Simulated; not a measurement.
# Al5C3N: a relaxation

Aim: relax the cell and atoms of Al5C3N.

Method: DFT PBE, scalar-relativistic, plane waves, PAW.

## Step 1: The starting structure

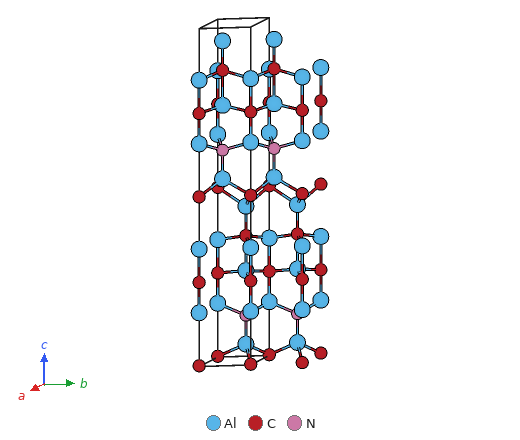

The starting structure, seen slightly off an axis (aluminium blue, carbon red, nitrogen pink). 1×2×1 cells are drawn. Atoms on the faces are drawn again on the opposite ones.

Coordinates:

```
CELL_PARAMETERS angstrom
3.30871 0.00000 0.00000
-1.65436 2.86543 0.00000
0.00000 0.00000 21.82762
ATOMIC_POSITIONS crystal
Al 0.00000 0.00000 0.65904
Al 0.33333 0.66667 0.04470
Al 0.33333 0.66667 0.26237
Al 0.66667 0.33333 0.95281
Al 0.66667 0.33333 0.54470
Al 0.00000 0.00000 0.84752
Al 0.00000 0.00000 0.15904
Al 0.33333 0.66667 0.45281
Al 0.66667 0.33333 0.76237
Al 0.00000 0.00000 0.34752
C 0.00000 0.00000 0.24886
C 0.33333 0.66667 0.36577
C 0.00000 0.00000 0.74886
C 0.00000 0.00000 0.50227
C 0.66667 0.33333 0.86577
C 0.00000 0.00000 0.00227
N 0.33333 0.66667 0.12966
N 0.66667 0.33333 0.62966
```

Source of the structure: the Materials Project (structure only).

## Step 2: Probe: one point at the start

The input, input.yaml:

```yaml
crystal:
  lattice:
    - [3.3087100373, 0.0, 0.0]
    - [-1.6543550187, 2.8654269461, 0.0]
    - [0.0, 0.0, 21.827615]
  atoms:
    - { symbol: Al, position: [0.0, 0.0, 0.659043] }
    - { symbol: Al, position: [0.33333333, 0.66666667, 0.044704] }
    - { symbol: Al, position: [0.33333333, 0.66666667, 0.26237] }
    - { symbol: Al, position: [0.66666667, 0.33333333, 0.952809] }
    - { symbol: Al, position: [0.66666667, 0.33333333, 0.544704] }
    - { symbol: Al, position: [0.0, 0.0, 0.847518] }
    - { symbol: Al, position: [0.0, 0.0, 0.159043] }
    - { symbol: Al, position: [0.33333333, 0.66666667, 0.452809] }
    - { symbol: Al, position: [0.66666667, 0.33333333, 0.76237] }
    - { symbol: Al, position: [0.0, 0.0, 0.347518] }
    - { symbol: C, position: [0.0, 0.0, 0.248856] }
    - { symbol: C, position: [0.33333333, 0.66666667, 0.365769] }
    - { symbol: C, position: [0.0, 0.0, 0.748856] }
    - { symbol: C, position: [0.0, 0.0, 0.50227] }
    - { symbol: C, position: [0.66666667, 0.33333333, 0.865769] }
    - { symbol: C, position: [0.0, 0.0, 0.00227] }
    - { symbol: "N", position: [0.33333333, 0.66666667, 0.12966] }
    - { symbol: "N", position: [0.66666667, 0.33333333, 0.62966] }
basis:
  ecutwfc: 420
kpoints:
  mp_grid: { grid: [6, 6, 1] }
hamiltonian:
  xc: pbe
scf:
  occupations: { method: gaussian, width: 0.1 }
output:
  forces: true
  stress: true
  eigenvalues: true
```

Started as:

```
dft run input.yaml --threads 4 --pin off --max-ram 9216MiB --backend cpu --events-out ev --progress --plain --runs-dir out
```

Log (excerpt; [...] marks lines left out):

```text
[...]
SCF converged after 6 iterations
Free energy (F): -7654.547549 eV
[...]
E sigma→0 (E₀):  -7654.547549 eV
Fermi energy:    8.743999 eV
[...]
--- Forces (eV/Å), atoms counted from 1 ---
  atom   1  Al    -0.00000000     0.00000000     0.00560386
  atom   2  Al    -0.00000000     0.00000000    -0.02668455
  atom   3  Al    -0.00000000     0.00000000     0.02902377
  atom   4  Al     0.00000000    -0.00000000     0.03188013
  atom   5  Al     0.00000000    -0.00000000    -0.02668455
  atom   6  Al    -0.00000000     0.00000000     0.02098565
  atom   7  Al     0.00000000    -0.00000000     0.00560386
  atom   8  Al    -0.00000000     0.00000000     0.03188013
[...]
--- Stress (GPa, compression-positive) ---
        0.029960       0.000000      -0.000000
        0.000000       0.029960      -0.000000
       -0.000000      -0.000000       0.129815
  P = ⅓ Tr σ = 0.0632 GPa (0.632 kbar)
--- Band table (eV; the first three rows and the last of 7) ---
[...]
```

Wall time 1.8 s (4 threads of Arm Neoverse V1, shared host); peak memory 0.5 GiB.

From the probe: pressure 0.1 GPa, largest force 0.04 eV/Å, gap on this mesh 0.84 eV. By this gap the next run takes a mesh of 12×12×2 and a smearing of 0.02 eV.

[end of part 1 of 3]
